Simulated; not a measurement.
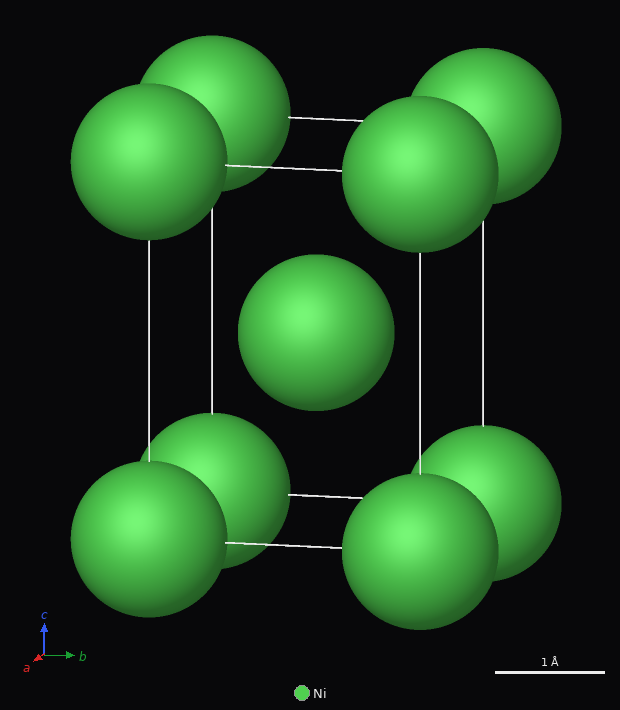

An orthographic spheres-only view of the structure, slightly off an axis. Atoms at the boundary of the conventional unit cell (the box) are drawn once for each face, edge or corner they touch.

The box has a = 2.430 Å, b = 2.571 Å, c = 3.536 Å, α = 90.00°, β = 90.00°, γ = 90.00°.

Count the atoms in the cell.

Answer. 2 (nickel), counting shared atoms by their share.

State the lattice type.

Answer. Body-centred orthorhombic.

What is the Hermann-Mauguin symbol of the space group?

Answer. Immm (No. 71), with Ni on 2a.

Origin of the cell: a structure as deposited in the Crystallography Open Database. The cell was then strained or its atoms displaced on purpose. An electronic-structure calculation with the program was run on it.

Cost: the PBE single point behind this needed 53 s (wall time) on one thread of Arm Neoverse V2, with a peak memory of 0.68 GiB. The host was shared with other jobs. The program was a development build.
